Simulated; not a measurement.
**Energy of ZnNi along an even scaling of the cell**

System: ZnNi (P4/mmm, 2 atoms in the cell).
Method: Kohn-Sham DFT of a periodic cell, revPBE, DFT+U, built-in PAW, spin-polarised.

The 6 runs differ only in the geometry, by an even scaling of the cell at fixed fractional positions. The structure derives from an entry of the Crystallography Open Database.

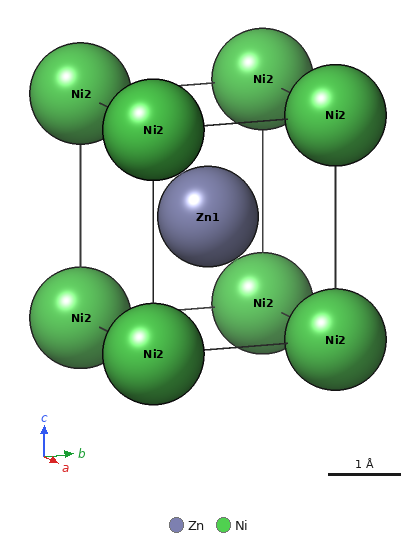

Figure 1. The structure of run 4 (spheres-only view of the cell of the calculation, seen slightly off an axis; atoms are numbered from 1 in the order of the input).

## Input of run 4
```yaml
crystal:
  lattice:
    - [2.7541809127, 0.0, 0.0]
    - [0.0, 2.7541809127, 0.0]
    - [0.0, 0.0, 3.214]
  atoms:
    - { symbol: Zn, position: [0.5, 0.5, 0.5] }
    - { symbol: Ni, position: [0.0, 0.0, 0.0], spin: 1.0 }
hamiltonian:
  xc: revpbe
  pseudopotentials: { kind: paw }
  hubbard:
    sites: [{ species: Ni, l: d, u_eff: 8.0 }]
    projectors: all-electron-ortho-atomic
    double_counting: fll
magnetization:
  spin_polarized: true
kpoints:
  mp_grid: { grid: [10, 10, 8] }
scf:
  occupations: { method: fermi_dirac, width: 0.05 }
output:
  forces: true
  stress: true
  eigenvalues: true
```

Command:
```bash
dft run input.yaml --threads 1 --pin off --max-ram 2560MiB --backend cpu --events-out ev --progress --plain --runs-dir out
```

Run 3 differs from it as follows:
```diff
-    - [2.7541809127, 0.0, 0.0]
-    - [0.0, 2.7541809127, 0.0]
-    - [0.0, 0.0, 3.214]
+    - [2.7356959201, 0.0, 0.0]
+    - [0.0, 2.7356959201, 0.0]
+    - [0.0, 0.0, 3.1924288803]
```

## Results, with one run withheld

| run | volume per atom (Å³) | free energy per atom, from the lowest run given (meV) | pressure (GPa) |
| --- | --- | --- | --- |
| 1 | 11.459 | 24.66 | 10.60 |
| 2 | 11.702 | 11.37 | 6.94 |
| 3 | 11.946 | ? | ? |
| 4 | 12.190 | 0.00 | 0.79 |
| 5 | 12.434 | 0.78 | −1.79 |
| 6 | 12.921 | 13.08 | −6.12 |

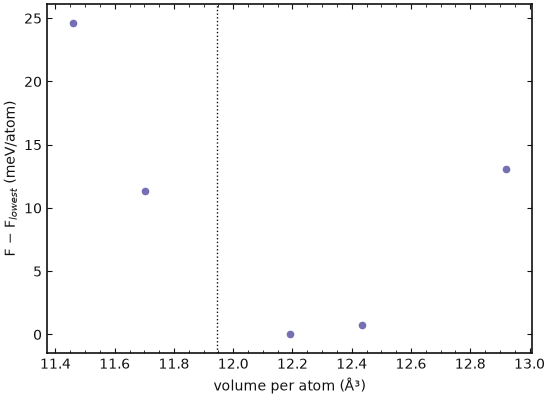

Figure 2. Free energy per atom of the runs given; the dotted line marks run 3.

Fit the runs given and predict run 3.

A cubic polynomial in V^(−2/3) (the Birch–Murnaghan form), fitted to the 5 runs given, misses them by at most 0.02 meV per atom. With x = V^(−2/3) − 0.18950 Å⁻², it reads F = 0.47035 + 927.87 x + 3.2666e+05 x² + 8.4238e+05 x³ (meV per atom). At run 3 it gives 3.33 meV per atom, and the run itself gives 3.35. The slope of the fit gives a pressure −dF/dV of 3.68 GPa there, and the run prints 3.68 GPa. The fit has its minimum at 12.261 Å³ per atom, where V d²F/dV² gives 133 GPa. Cell shape and fractional positions are held, so this is the stiffness under even scaling; the relaxed bulk modulus wasn't computed.

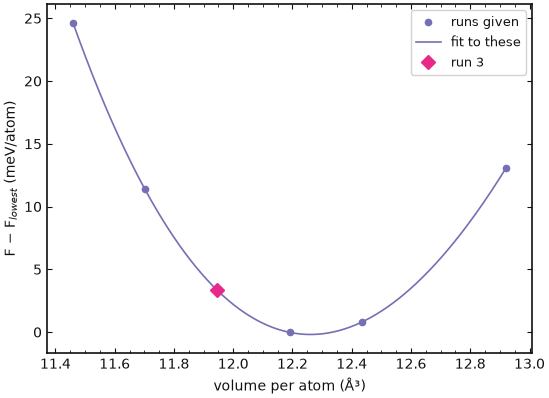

Figure 3. The fit and the withheld run.

## Output, shortened to warnings, some set-up lines, iterations and results (run 3)
```
WARN: the starting moments were not kept: the SCF closed with an absolute magnetisation of 9.6e-6 μB, where they sum to 1 μB in size (1 site). That is at most 0.1 of that sum. Measured as dr2_m measures the in/out step, that magnetisation stands 1.8e-10 eV from none, at or under the dr2_threshold of 1.0e-7 eV: it is no larger than a step whose dr2_m would equal this threshold. The system may hold …
Basis set: ecut = 420 eV, 487 PW (Γ), exchange–correlation on 40×40×48 points (8 copies of the dense FFT grid, shifted against one another)
Symmetry: 16 space group operations
k-points: 105 of 800
Initial density: superposition of atomic densities (chi_scale 0.1, normalization cell)
[...]
SCF iter   1: F=—  HF=-9165.416259 eV  |F-HF|=—  |Δ(HF+E_count)|=         —  Δρ=2.13e-1 (↑8.14e-2 ↓2.13e-1)  dr2=1.63e1  dr2_m=1.26e0  M=0.098 μB ∫|m|=0.207 μB  β_m=0.30  …
SCF iter   2: F=—  HF=-9163.951882 eV  |F-HF|=—  |Δ(HF+E_count)|=    1.46e0  Δρ=6.14e-2 (↑3.69e-2 ↓6.14e-2)  dr2=1.33e0  dr2_m=3.95e-1  M=0.153 μB ∫|m|=0.340 μB  β_m=0.30  …
SCF iter   3: F=—  HF=-9163.692907 eV  |F-HF|=—  |Δ(HF+E_count)|=   2.59e-1  Δρ=4.36e-2 (↑2.97e-2 ↓4.36e-2)  dr2=4.43e-1  dr2_m=2.44e-1  M=0.123 μB ∫|m|=0.307 μB  β_m=0.30  …
SCF iter   4: F=—  HF=-9163.560978 eV  |F-HF|=—  |Δ(HF+E_count)|=   1.32e-1  Δρ=3.53e-2 (↑3.53e-2 ↓1.45e-2)  dr2=8.05e-2  dr2_m=1.29e-1  M=0.117 μB ∫|m|=0.302 μB  β_m=0.30  …
SCF iter   5: F=—  HF=-9163.617956 eV  |F-HF|=—  |Δ(HF+E_count)|=   5.70e-2  Δρ=2.22e-2 (↑2.22e-2 ↓2.00e-2)  dr2=3.79e-3  dr2_m=9.51e-2  M=0.099 μB ∫|m|=0.255 μB  β_m=0.30  …
[... 16 lines ...]
SCF iter   2: F=—  HF=-9163.951153 eV  |F-HF|=—  |Δ(HF+E_count)|=    1.46e0  Δρ=6.33e-2 (↑3.81e-2 ↓6.33e-2)  dr2=1.32e0  dr2_m=4.32e-1  M=0.151 μB ∫|m|=0.355 μB  β_m=0.35  …
SCF iter   3: F=—  HF=-9163.723611 eV  |F-HF|=—  |Δ(HF+E_count)|=   2.28e-1  Δρ=4.77e-2 (↑2.29e-2 ↓4.77e-2)  dr2=5.39e-1  dr2_m=2.29e-1  M=0.107 μB ∫|m|=0.288 μB  β_m=0.53  …
SCF iter   4: F=—  HF=-9163.689841 eV  |F-HF|=—  |Δ(HF+E_count)|=   3.38e-2  Δρ=2.28e-2 (↑2.28e-2 ↓3.49e-3)  dr2=9.93e-2  dr2_m=2.22e-2  M=0.062 μB ∫|m|=0.160 μB  β_m=0.76  …
SCF iter   5: F=—  HF=-9163.759164 eV  |F-HF|=—  |Δ(HF+E_count)|=   6.93e-2  Δρ=2.19e-2 (↑1.42e-2 ↓2.19e-2)  dr2=1.62e-1  dr2_m=6.90e-3  M=0.050 μB ∫|m|=0.098 μB  β_m=0.60  …
SCF iter   6: F=—  HF=-9163.711982 eV  |F-HF|=—  |Δ(HF+E_count)|=   4.72e-2  Δρ=9.97e-3 (↑6.29e-3 ↓9.97e-3)  dr2=4.40e-2  dr2_m=7.80e-4  M=0.035 μB ∫|m|=0.054 μB  β_m=0.59  …
WARN: the starting moments were not kept: the SCF closed with an absolute magnetisation of 9.6e-6 μB, where they sum to 1 μB in size (1 site). That is at most 0.1 of that sum. Measured as dr2_m measures the in/out step, that magnetisation stands 1.8e-10 eV from none, at or under the dr2_threshold …
SCF converged after 19 iterations
Magnetization: -0.0000 μB (15.0000 up, 15.0000 down)
Absolute magnetization: 0.0000 μB (∫|ρ↑−ρ↓|, with the PAW one-centre terms)
Spin contamination: 0.0000 ħ² per cell (⟨S²⟩ above its minimum at these occupations)
Per-site moments (μB) at R_I (Å): [(3.1528244656315074e-7, 1.034537880074506), (-7.34901719932008e-6, 1.034537880074506)]
Free energy (F): -9163.708766 eV
Harris-Foulkes:  -9163.708766 eV  (|F-HF|=2.55e-11)
Internal energy: -9163.704425 eV  (E = F + TS)
E sigma→0 (E₀):  -9163.706596 eV
Entropy (-TS):   -0.004341 eV (-2.171 meV/atom)
Fermi energy:    14.708157 eV
--- Per-component energies (eV) ---
  E_band       = -231.351285
  E_kinetic    = 421.514696
  E_local      = -5158.214296  (includes V_loc(G=0)·N_el)
  E_nonlocal   = 1263.067086
  E_hartree    = 2189.645526
  E_xc         = -222.777780
  E_vxc        = -161.595471  (∫ρ·V_xc dr)
  E_hubbard    = 2.524918  (on-site DFT+U / exact-exchange correction)
[...]
```

Warnings of the run: some starting moments were not kept. Points of doubt noted for this run: forces on files of another functional; state may lie high.

Time and hardware: 6 timed runs behind this (revPBE+U single point; inputs of 2 atoms) took 35 to 56 s of wall time each (median 36 s), on one thread of Arm Neoverse V2. The hosts were shared with other jobs. The program was a development build.
